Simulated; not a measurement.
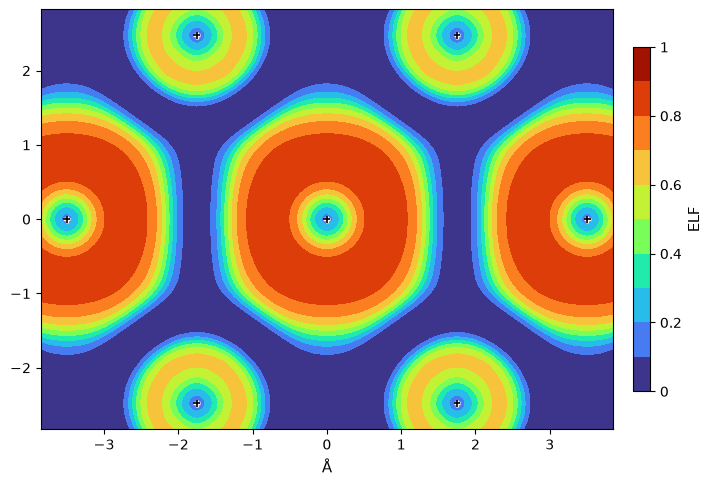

The ELF on a plane through atoms (crosses mark nuclei in the plane).

Level of theory: Kohn-Sham DFT of a periodic cell, HSE06, built-in PAW.

Candidates:
A. Si, a = 5.45 Å, b = 5.45 Å, c = 5.45 Å, α = 90.00°, β = 90.00°, γ = 90.00°. Space group Fd-3m; a cell that goes back to a database of computed crystals (as listed there, or changed since), not necessarily the ambient phase.
B. NaCl, a = 3.50 Å, b = 3.50 Å, c = 3.50 Å, α = 90.00°, β = 90.00°, γ = 90.00°. Space group Pm-3m; a cell that goes back to a database of computed crystals (as listed there, or changed since), not necessarily the ambient phase.

Which candidate gave the map?

Answer. Candidate B: NaCl on the (110) plane of the conventional cell, which holds Cl and Na. Na–Cl (3.03 Å): the ELF peaks at about 0.90 in the valence shell of Cl, 0.8 Å from its nucleus, and is about 0.35 at the midpoint (an ionic contact with no shared pair).

Wall times with 2 atoms in the input: HSE06 cell relaxation, 78 s; HSE06 band structure, 3.2 min. They ran on 2 threads of Intel Xeon at 2.5 GHz (Skylake/Cascade Lake). The times give a sense of scale, and aren't a controlled comparison. The hosts were shared with other jobs. The program was a development build.
